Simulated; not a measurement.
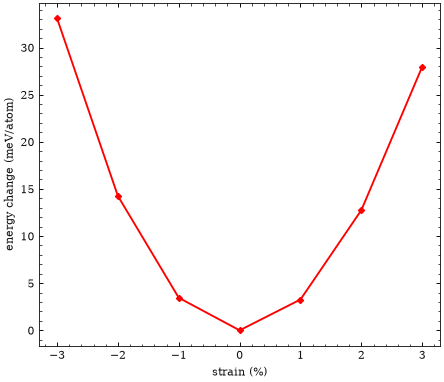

The picture above shows the energy change against strain.

How it was computed, with an electronic-structure code: energy, stress and cell of a relaxed crystal along a series of strains, atoms and what the cell freedom names relaxed within the symmetry; stress is positive in compression; plane waves with PAW datasets, Γ-centred k mesh; energies extrapolated to zero smearing. Level: r2SCAN, no spin polarisation.

For which of these solids was it computed?
A. WSe₂, P6_3/mmc (No. 194), 21.8 Å³/atom, strain kind isotropic
B. TiAl₂, Cmmm (No. 65), 15.7 Å³/atom, strain kind uniaxial a
C. Ta₂C, P-3m1 (No. 164), 13.8 Å³/atom, strain kind uniaxial c

A, WSe₂: energy change from 0.00 meV/atom to 33.08 meV/atom. The others give: TiAl₂, energy change from 0.00 meV/atom to 32.30 meV/atom; Ta₂C, energy change from 0.00 meV/atom to 19.22 meV/atom.

Timing: 21 timed runs behind this (inputs of 3 to 12 atoms) needed 18 s to 4.2 min of wall time each (median 2.6 min), on one thread of various AMD EPYC and Intel Xeon processors. The hosts were shared with other jobs. The program was a development build.
